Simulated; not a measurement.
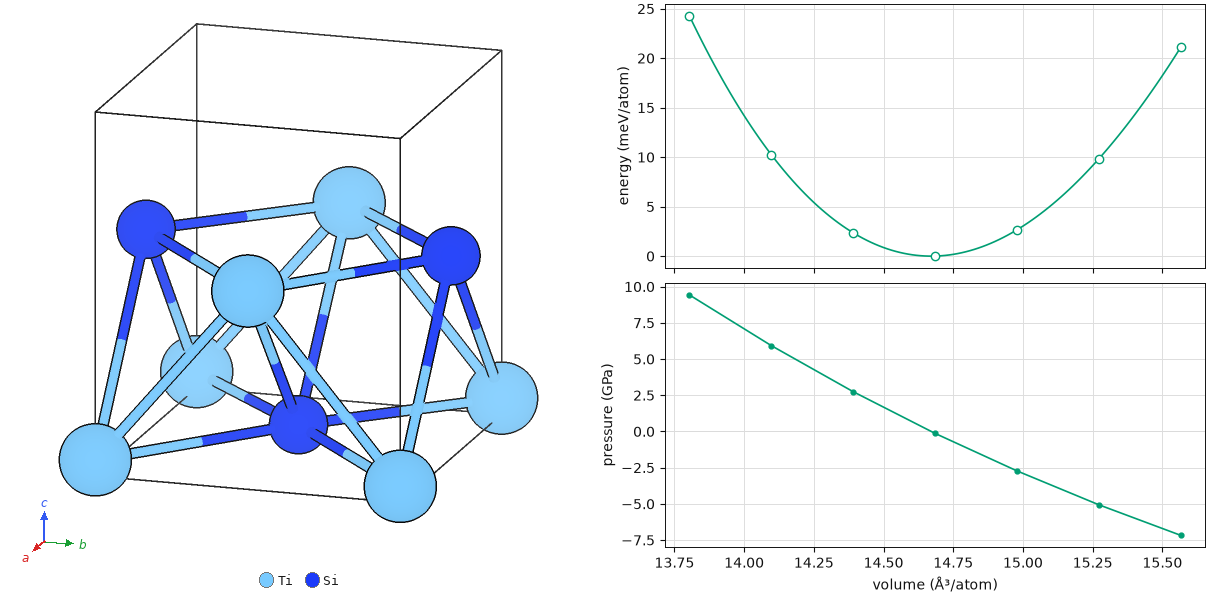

Method: plane-wave DFT, no spin polarisation; energies at scaled volumes of the given cell, shape and fractions fixed, counted from the fit's minimum, third-order Birch-Murnaghan fit. Level: PBE.

- k mesh: 7×10×10
- occupations: Fermi–Dirac
- smearing width: 0.05 eV
- potentials: built-in PAW
- wave cutoff: 420 eV
- density cutoff: 1680 eV

Cell as given: a = 3.799 Å, b = 2.800 Å, c = 2.800 Å, α = 80.36°, β = 90.00°, γ = 90.00°; 2 atoms.

Figure. Energy and pressure against volume for TiSi, space group Amm2 (No. 38). The conventional cell is drawn beside the plot.

A third-order Birch–Murnaghan fit gives V0 = 14.67 Å³/atom, B0 = 137 GPa and B′ = 4.1. The energy is 24.28 meV/atom at volume 13.80 Å³/atom and 21.08 meV/atom at 15.57 Å³/atom; the lowest computed point is at volume 14.68 Å³/atom (0.00 meV/atom), in a single well. The pressure falls from 9.43 GPa at volume 13.80 Å³/atom to −7.17 GPa at 15.57 Å³/atom, and changes sign near 14.67 Å³/atom.

Keep in mind: shape and atomic fractions are frozen while scaling, which makes layered, chain and framework solids too stiff.

Cost: the PBE equation of state behind this (2 atoms in its input) took 12 s of wall time on 2 threads of Arm Neoverse V2. The host was shared with other jobs. The program was a development build.
